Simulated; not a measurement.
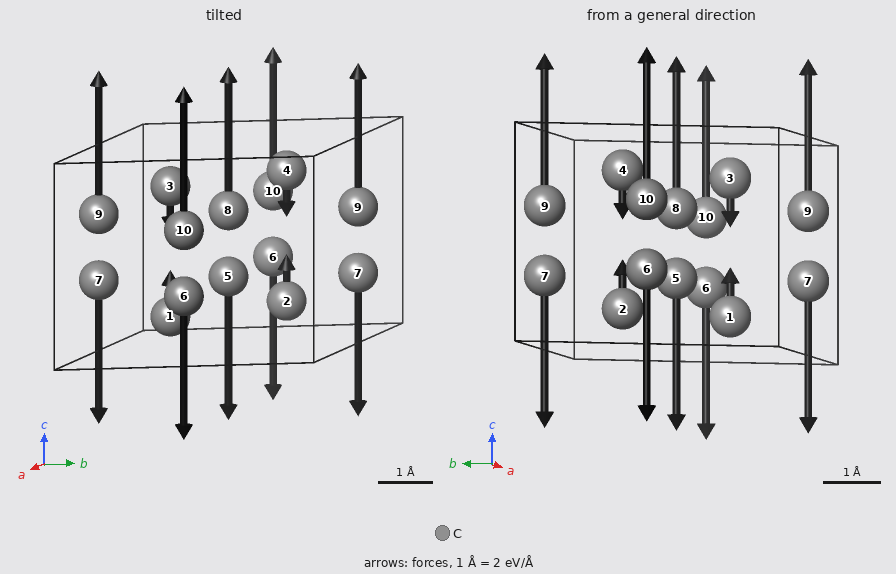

The crystal in a spheres-only representation, seen slightly off an axis and from a general direction. Lines trace the edges of the simulation cell. The arrows are the computed forces on the atoms.

System: C. Setup: DFT LDA, scalar-relativistic, plane waves, PAW; a cutoff energy of 420 eV, Brillouin-zone sampling on a 12×12×10 mesh, Gaussian smearing of 0.1 eV, no spin polarisation.

**Are the forces small enough to call this converged?**

No. The atoms still feel forces of up to about 4.7 eV/Å, far above a usual threshold of 0.01 to 0.03 eV/Å.

Starting structure: a structure as deposited in the Crystallography Open Database. Earlier steps of the study may have refined or changed the cell and positions. A calculation with the program used it as input.

Time and hardware: the LDA single point behind this (10 atoms in its input) needed 4.8 s of wall time on 2 threads of Intel Xeon 6975P-C (Granite Rapids), with a peak memory of 0.51 GiB. The host was shared with other jobs. The program was a development build.
